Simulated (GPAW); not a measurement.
# Fe3Ge (P6_3/mmc) in GPAW: reference runs

Aim: a first look at Fe3Ge with PBEsol, on the cell as given.

Everything below comes from runs of GPAW 26.7.0. Logs are shortened: lines on timing, memory, paths and dates and some standing lists are left out, and cuts for length are marked. The log counts tension as positive stress, the text compression.

## 1. Starting point

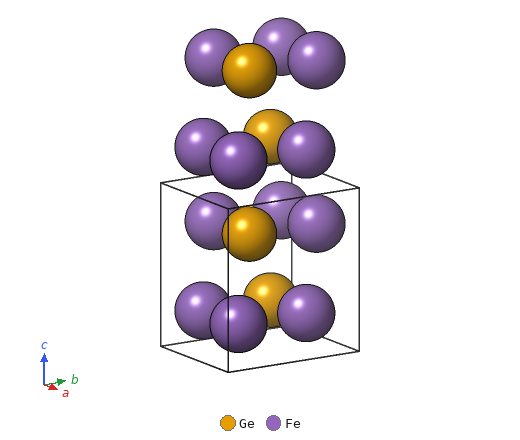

The structure, seen slightly off an axis (germanium amber, iron purple).

## 2. Single point, PBEsol, collinear spin, ferromagnetic start

Contents of run.py:

```python
from ase import Atoms
from ase.dft.bandgap import bandgap
from ase.io import write
from ase.units import GPa
from gpaw import GPAW, PW, setup_paths

setup_paths.insert(0, '.')

atoms = Atoms(['Ge', 'Ge', 'Fe', 'Fe', 'Fe', 'Fe', 'Fe', 'Fe'],
              cell=[[5.169, 0.0, 0.0],
                    [-2.5845, 4.4764853122, 0.0],
                    [0.0, 0.0, 4.222]],
              scaled_positions=[[0.6666666667, 0.3333333333, 0.75],
                                [0.3333333333, 0.6666666667, 0.25],
                                [0.6779999999, 0.839, 0.75],
                                [0.839, 0.1610000001, 0.25],
                                [0.1610000001, 0.3220000001, 0.75],
                                [0.3220000001, 0.1610000001, 0.25],
                                [0.1610000001, 0.839, 0.75],
                                [0.839, 0.6779999999, 0.25]],
              pbc=True)
atoms.set_initial_magnetic_moments([0.0, 0.0, 3.0, 3.0, 3.0, 3.0, 3.0, 3.0])

calc = GPAW(mode=PW(600),
            xc='PBEsol',
            kpts={'size': (6, 6, 6), 'gamma': True},
            occupations={'name': 'fermi-dirac', 'width': 0.05},
            nbands=56,
            convergence={'density': 1e-05, 'energy': 1e-05},
            maxiter=150,
            txt='gpaw.txt')
atoms.calc = calc
energy = atoms.get_potential_energy()
forces = atoms.get_forces()
stress = atoms.get_stress()
calc.write('gs.gpw')
write('result.traj', atoms)
print(f'Energy: {energy:.6f} eV')
print('Forces (eV/A):')
print(forces.round(4))
print('Stress (GPa):', (stress / GPa).round(3))
print('Moments:', calc.get_magnetic_moments().round(3))
print('Fermi level:', round(calc.get_fermi_level(), 4), 'eV')
print(f'Gap: {bandgap(calc)[0]:.4f} eV, direct: {bandgap(calc, direct=True)[0]:.4f} eV')
```

Potentials or basis: PAW data sets generated in the run's folder for this functional, pw.

Launch:

```bash
gpaw-setup -f PBEsol Fe Ge
OMP_NUM_THREADS=1 python run.py
```

gpaw.txt:

```text
__  _  _
 | _ |_)|_||  |
 |__||  | ||/\| - 26.7.0

Input parameters:
  mode=PW(ecut=600.0),
  convergence={'density': 1e-05, 'energy': 1e-05},
  kpts=MonkhorstPack(size=(6, 6, 6), gamma=True),
  maxiter=150,
  nbands=56,
  occupations=Occupations(name='fermi-dirac', width=0.05),
  xc=XC(name='PBEsol')

Diagonalizing LCAO Hamiltonian
Converting LCAO to pw mode

         Fe    Fe
           Fe    Ge

            Ge    Fe
              Fe    Fe

Atoms  # Å, Bohr magnetons
|   | symbol |         x |        y |        z |    initial magnetic moments |
|---|--------|-----------|----------|----------|-----------------------------|
| 0 |     Ge |  2.584500 | 1.492162 | 3.166500 | ( 0.0000,  0.0000,  0.0000) |
| 1 |     Ge | -0.000000 | 2.984324 | 1.055500 | ( 0.0000,  0.0000,  0.0000) |
| 2 |     Fe |  1.336186 | 3.755771 | 3.166500 | ( 0.0000,  0.0000,  3.0000) |
| 3 |     Fe |  3.920686 | 0.720714 | 1.055500 | ( 0.0000,  0.0000,  3.0000) |
| 4 |     Fe |  0.000000 | 1.441428 | 3.166500 | ( 0.0000,  0.0000,  3.0000) |
| 5 |     Fe |  1.248314 | 0.720714 | 1.055500 | ( 0.0000,  0.0000,  3.0000) |
| 6 |     Fe | -1.336186 | 3.755771 | 3.166500 | ( 0.0000,  0.0000,  3.0000) |
| 7 |     Fe |  2.584500 | 3.035057 | 1.055500 | ( 0.0000,  0.0000,  3.0000) |

Unit cell  # Å
| periodic |         x |        y |        z |  lengths |     angles |
|----------|-----------|----------|----------|----------|------------|
|      yes |  5.169000 | 0.000000 | 0.000000 | 5.169000 |  90.000000 |
|      yes | -2.584500 | 4.476485 | 0.000000 | 5.169000 |  90.000000 |
|      yes |  0.000000 | 0.000000 | 4.222000 | 4.222000 | 120.000000 |

Number of symmetries: 12
Symmetry operations  # r_c * U_cc + t_c -> r_c
|    | kind |            matrix            |
|----|------|------------------------------|
|  0 |  σ   |  1, 1, 0,  0,-1, 0,  0, 0, 1 |
|  1 |  S6  |  1, 1, 0, -1, 0, 0,  0, 0,-1 |
|  2 |  E   |  1, 0, 0,  0, 1, 0,  0, 0, 1 |
|  3 |  C2  |  1, 0, 0, -1,-1, 0,  0, 0,-1 |
|  4 |  C2  |  0, 1, 0,  1, 0, 0,  0, 0,-1 |
|  5 |  C3  |  0, 1, 0, -1,-1, 0,  0, 0, 1 |
|  6 |  S6  |  0,-1, 0,  1, 1, 0,  0, 0,-1 |
|  7 |  σ   |  0,-1, 0, -1, 0, 0,  0, 0, 1 |
|  8 |  σ   | -1, 0, 0,  1, 1, 0,  0, 0, 1 |
|  9 |  i   | -1, 0, 0,  0,-1, 0,  0, 0,-1 |
| 10 |  C3  | -1,-1, 0,  1, 0, 0,  0, 0, 1 |
| 11 |  C2  | -1,-1, 0,  0, 1, 0,  0, 0,-1 |

BZ-sampling:
  Number of BZ points: 216
  Number of IBZ points: 34

  Monkhorst-Pack size: [6, 6, 6]
  Monkhorst-Pack shift: [0.08333333333333333, 0.08333333333333333, 0.08333333333333333]

K-points  # in reciprocal-cell coordinates
|     |                                coordinates |     weight |
|-----|--------------------------------------------|------------|
|   0 | (  0.00000000,   0.00000000,   0.00000000) | 0.00462963 |
|   1 | (  0.00000000,   0.00000000,   0.16666667) | 0.00925926 |
|   2 | (  0.00000000,   0.00000000,   0.33333333) | 0.00925926 |
|   3 | (  0.00000000,   0.00000000,   0.50000000) | 0.00462963 |
|   4 | (  0.16666667,   0.00000000,  -0.33333333) | 0.02777778 |
|   5 | (  0.16666667,   0.00000000,  -0.16666667) | 0.02777778 |
|   6 | (  0.16666667,   0.00000000,   0.00000000) | 0.02777778 |
|   7 | (  0.16666667,   0.00000000,   0.16666667) | 0.02777778 |
|   8 | (  0.16666667,   0.00000000,   0.33333333) | 0.02777778 |
|   9 | (  0.16666667,   0.00000000,   0.50000000) | 0.02777778 |
| ... |                                            |            |
|  33 | (  0.50000000,   0.50000000,   0.50000000) | 0.01388889 |

Plane wave coefficients: 3296
Cutoff: 600.0 eV

Spin-components: 2 (collinear spins)
Bands:           56
Projectors:      46
Spin-degeneracy: 1
Datatype:        complex128

Parallelization:
  kpt:    1
  domain: 1
  band:   1

Density:
  Valence electrons: 56.0
  Components: 2
  Grid points: [30 30 24]
  Charge: 0.0  # |e|

Potential:
  Grid points: [30 30 24]

species:
  Ge:
    name:    Germanium
    Z:       32.0
    valence: 4
    core:    28
    charge:  0.0  # [|e|]
    compensation charges:
      type: gauss
      rc: 0.32  # [Å]
      lmax: 2
    cutoffs:
      filter: 1.77  # [Å]
      core: 3.42  # [Å]
    projectors
    | kind |    occ | energy [eV] | rcut [Å] |
    |------|--------|-------------|----------|
    |   4s |  2.000 |     -11.738 |    1.005 |
    |   4p |  2.000 |      -3.898 |    1.005 |
    |    s |        |      15.473 |    1.005 |
    |    p |        |      23.314 |    1.005 |
    |    d |        |       0.000 |    1.005 |

    Using partial waves for Ge as LCAO basis

  Fe:
    name:    Iron
    Z:       26.0
    valence: 8
    core:    18
    charge:  0.0  # [|e|]
    compensation charges:
      type: gauss
      rc: 0.33  # [Å]
      lmax: 2
    cutoffs:
      filter: 2.06  # [Å]
      core: 2.67  # [Å]
    projectors
    | kind |    occ | energy [eV] | rcut [Å] |
    |------|--------|-------------|----------|
    |   4s |  2.000 |      -5.310 |    1.164 |
    |   4p |  0.000 |      -1.300 |    1.058 |
    |   3d |  6.000 |      -7.529 |    1.058 |
    |    s |        |      21.902 |    1.164 |
    |    p |        |      25.911 |    1.058 |
    |    d |        |      19.682 |    1.058 |

    Using partial waves for Fe as LCAO basis

Reference energy: -321634.417478  # eV

eigensolver:
  PPCG
  Converge bands: occupied
  niter=2

density mixing:
  MSR1-Mixer
  Pratt-step length: 0.05
  Maximum mixing coefficient: 0.75
  Old densities: 10
  SVD Regularization: 0.005
  Good broyden scale: 1.0
  Trust region scale: 1.0
  Backstep threshold: 4.0
  History deletion threshold: 6.0
  Fourier metric: weight=20.0, sigma=0.015

occupation numbers:
  Fermi-Dirac:
    width: 0.0500  # eV

poisson solver:
  ecut: 4800.0  # eV

xc functional:
  name: PBEsol with 2 nearest neighbor stencil

convergence criteria:
- Maximum integral of absolute [dens]ity change: 1e-05 electrons / valence electron
- Maximum [total energy] change in last 3 cyles: 1e-05 eV / valence electron
- Maximum integral of absolute [eigenst]ate change: 4e-08 eV^2 / valence electron
maximum number of iterations: 150

SCF iterations
|iter     | |      energy | eigst |  dens |  magmom |
|---------|-|-------------|-------|-------|---------|
|iter:   1| |  -68.528982 | +0.41 |       | +18.0319|
|iter:   2| |  -68.586240 | -1.39 | -0.90 | +17.8337|
|iter:   3| |  -68.549557 | -1.32 | -0.95 | +16.5363|
|iter:   4| |  -68.782219 | -1.86 | -1.10 | +15.2774|
|iter:   5| |  -68.868465 | -2.19 | -1.26 | +13.6613|
|iter:   6| |  -68.878248 | -3.01 | -1.79 | +13.1030|
|iter:   7| |  -68.882488 | -3.48 | -2.21 | +12.8095|
|iter:   8| |  -68.882167 | -4.07 | -2.30 | +12.8338|
|iter:   9| |  -68.882028c| -4.88 | -2.89 | +12.8407|
|iter:  10| |  -68.882031c| -5.75 | -3.71 | +12.8438|
|iter:  11| |  -68.882031c| -6.50 | -4.24 | +12.8439|
|iter:  12| |  -68.882030c| -7.25 | -4.64 | +12.8445|
|iter:  13| |  -68.882030c| -7.59c| -5.30c| +12.8445|

Converged in 13 steps
Energy contributions relative to reference atoms: (reference = -321634.417478)

Energy contributions:
  Kinetic:          69.431206
  Coulomb:         -56.046722
  Zero:              0.312505
  External:          0.000000
  Xc:              -82.558237
  Entropy:          -0.041564
  Spinorbit:         0.000000
  ----------------------------
  Free energy:     -68.902812
  Extrapolated:    -68.882030

dipole moment: (0.000084, 0.000146, 0.000137)  # |e|*Ang

Total magnetic moment: (0.000000, 0.000000, 12.844501)

Local magnetic moments
|        x |        y |         z |
|----------|----------|-----------|
| 0.000000 | 0.000000 | -0.073720 |  # Ge   0
| 0.000000 | 0.000000 | -0.073720 |  # Ge   1
| 0.000000 | 0.000000 |  2.157922 |  # Fe   2
| 0.000000 | 0.000000 |  2.157922 |  # Fe   3
| 0.000000 | 0.000000 |  2.157922 |  # Fe   4
| 0.000000 | 0.000000 |  2.157922 |  # Fe   5
| 0.000000 | 0.000000 |  2.157922 |  # Fe   6
| 0.000000 | 0.000000 |  2.157922 |  # Fe   7

Fermi level: 10.596
Eigenvalues  # (at kpt = [0.000, 0.000, 0.000])
| band index |      eig [eV] | occ [0-1] |      eig [eV] | occ [0-1] |
|------------|---------------|-----------|---------------|-----------|
|          0 |        -1.513 |     1.000 |        -1.453 |     1.000 |
|        ... |               |           |               |           |
|         20 |         8.161 |     1.000 |         9.930 |     1.000 |
|         21 |         8.742 |     1.000 |        11.184 |     0.000 |
|         22 |         8.742 |     1.000 |        11.185 |     0.000 |
|         23 |         8.924 |     1.000 |        11.294 |     0.000 |
|         24 |         8.924 |     1.000 |        11.294 |     0.000 |
|         25 |         9.169 |     1.000 |        11.364 |     0.000 |
|         26 |         9.169 |     1.000 |        11.412 |     0.000 |
|         27 |         9.204 |     1.000 |        11.413 |     0.000 |
|         28 |         9.204 |     1.000 |        11.715 |     0.000 |
|         29 |         9.591 |     1.000 |        11.716 |     0.000 |
|         30 |         9.912 |     1.000 |        11.957 |     0.000 |
|         31 |        10.136 |     1.000 |        12.244 |     0.000 |
|         32 |        10.214 |     1.000 |        12.365 |     0.000 |
|         33 |        10.283 |     0.998 |        12.409 |     0.000 |
|         34 |        10.811 |     0.013 |        12.753 |     0.000 |
|        ... |               |           |               |           |
|         55 |        27.365 |     0.000 |        27.672 |     0.000 |

No gap
No difference between direct/indirect transitions

Forces  # eV/Ang
|        x |        y |        z |
|----------|----------|----------|
|  0.00000 | -0.00000 |  0.00004 |  # Ge   0
|  0.00000 |  0.00000 | -0.00004 |  # Ge   1
| -0.07331 | -0.04233 |  0.00004 |  # Fe   2
| -0.07331 |  0.04233 | -0.00004 |  # Fe   3
|  0.00000 |  0.08466 |  0.00004 |  # Fe   4
|  0.07331 |  0.04233 | -0.00004 |  # Fe   5
|  0.07331 | -0.04233 |  0.00004 |  # Fe   6
|  0.00000 | -0.08466 | -0.00004 |  # Fe   7

Stress tensor  # eV/Ang^3
|        x |        y |        z |
|----------|----------|----------|
| 0.057641 | 0.000000 | 0.000000 |
| 0.000000 | 0.057641 | 0.000000 |
| 0.000000 | 0.000000 | 0.051794 |

# Writing to gs.gpw (mode='')
```

Wall time 6.2 min (1 thread of Arm Neoverse V1, shared host); peak memory 0.42 GiB.

Results:

| Property | Result |
| --- | --- |
| Free energy | -68.9028 eV |
| Pressure | -8.9 GPa |
| Largest force | 0.085 eV/Å |
| Band gap on the k mesh | none (metal or under the smearing width) |
| Net moment | 12.84 μB per cell |
| Site moments | Ge -0.07; Fe +2.16 μB |

Forces in eV/Å, atoms in the order of the input:
```
Ge   0.000  0.000  0.000
Ge   0.000  0.000  0.000
Fe  -0.073 -0.042  0.000
Fe  -0.073  0.042  0.000
Fe   0.000  0.085  0.000
Fe   0.073  0.042  0.000
Fe   0.073 -0.042  0.000
Fe   0.000 -0.085  0.000
```

Stress tensor (GPa, compression positive):
```
-9.24  0.00  0.00
 0.00 -9.24  0.00
 0.00  0.00 -8.30
```
